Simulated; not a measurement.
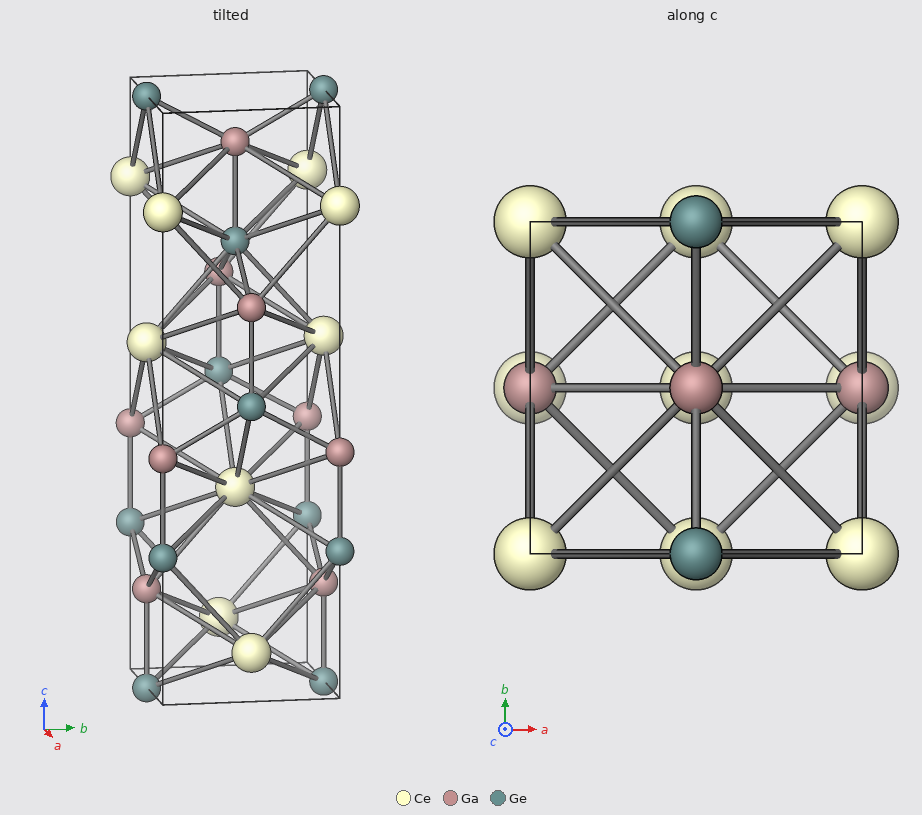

Shown here is a ball-and-stick view of the crystal, taken slightly off an axis and along the c axis. One conventional unit cell is framed, with atoms on its boundary repeated. Cell: a = 4.387 Å, b = 4.387 Å, c = 14.727 Å, α = 90.00°, β = 90.00°, γ = 90.00°.

What structure is drawn here?

Formula: CeGaGe. The atoms follow space group I4_1md (No. 109); the Bravais lattice is body-centred tetragonal. The cell comprises 4 formula units: 4 Ce, 4 Ga, 4 Ge. About every Ce there are six Ga and six Ge (about 3.3 Å to Ga, 3.3 Å to Ge). Ga is coordinated by six Ce and three Ge (about 3.3 Å to Ce, 2.5 Å to Ge). About every Ge there are six Ce and three Ga (about 3.3 Å to Ce, 2.5 Å to Ga). The bonds build a three-dimensional framework.

Source of the structure: a structure listed in the Materials Project. It was relaxed at fixed volume with DFT PBE+U, scalar-relativistic, plane waves, PAW.

Run time: the PBE+U fixed-volume relaxation behind this (6 atoms in its input) took 2.4 min of wall time on 4 threads of Arm Neoverse V2, with a peak memory of 1.2 GiB. The host was shared, and the program was a development build.
